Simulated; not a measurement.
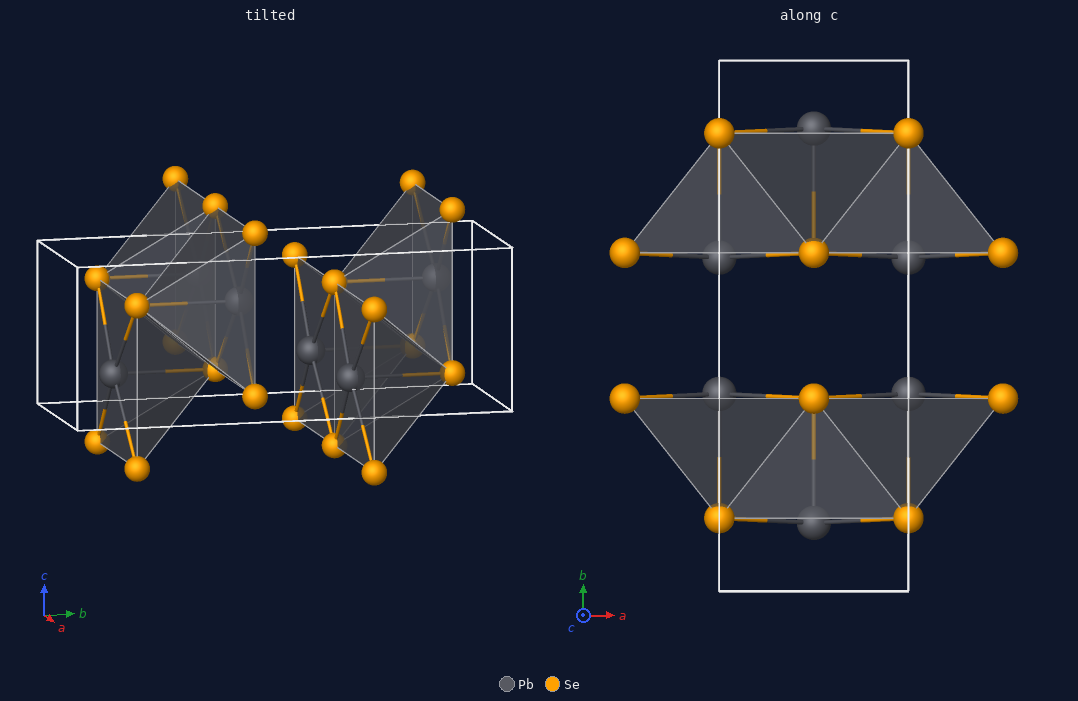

View slightly off an axis and along the c axis, drawn as a polyhedral model. The lines enclose the conventional unit cell; boundary atoms appear with their images. Some atoms of the next cells are drawn as well.

PbSe, space group Cmcm (No. 63), a = 4.275 Å, b = 11.994 Å, c = 4.433 Å, α = 90.00°, β = 90.00°, γ = 90.00°. Provenance: a structure listed in the Materials Project. Earlier steps of the study may have refined or changed the cell and positions. A calculation with the program used it as input.

This one geometry was computed with an electronic-structure code (DFT, plane waves, PAW) at six levels of theory: HSE06, PBE with spin-orbit coupling, PBE0, r2SCAN, PBE and LDA.

Question: Which level gives the highest pressure at this volume, and what does that say about its equilibrium volume?

Answer: Highest: PBE with spin-orbit coupling (1.8 GPa) and PBE (2.0 GPa), which points to the largest equilibrium volume. Lowest, with the smallest volume: LDA (-2.5 GPa). Levels within 0.5 GPa of each other can't be told apart.

Question: How does the band gap change with the level of theory?

Answer: PBE with spin-orbit coupling: a gap of 0.46 eV, direct; LDA: a gap of 0.69 eV, indirect; PBE: a gap of 0.87 eV, direct; r2SCAN: a gap of 1.19 eV, indirect; HSE06: a gap of 1.31 eV, indirect; PBE0: a gap of 1.75 eV, direct.

Question: Collect the results in a table.

Answer:
| level | cutoff (eV) | k-mesh of the run's cell | gap (eV) | pressure (GPa) |
| --- | --- | --- | --- | --- |
| HSE06 | 420 | 4×4×4 | 1.31 | 0.6 |
| PBE with spin-orbit coupling | 420 | 6×6×6 | 0.46 | 1.8 |
| PBE0 | 420 | 4×4×4 | 1.75 | 0.6 |
| r2SCAN | 500 | 6×6×6 | 1.19 | 1.0 |
| PBE | 420 | 6×6×6 | 0.87 | 2.0 |
| LDA | 420 | 6×6×6 | 0.69 | -2.5 |

Gaps are taken on the k-mesh, the band path or extra points of each run.

Timing: 6 timed runs behind this (inputs of 4 atoms) needed 8.1 s to 3.8 min of wall time each (median 38 s), on 2 threads of Arm Neoverse V1. Among them: LDA single point, 8.1 s; PBE band structure, 12 s; r2SCAN single point, 18 s; PBE0 single point, 3.8 min; HSE06 single point, 3.8 min. Launch command: `dft run input.yaml --threads 2 --pin off --max-ram 2211MiB --backend cpu --events-out ev --progress --plain --runs-dir out`. This isn't a like-for-like benchmark. The hosts were shared, and the program was a development build.
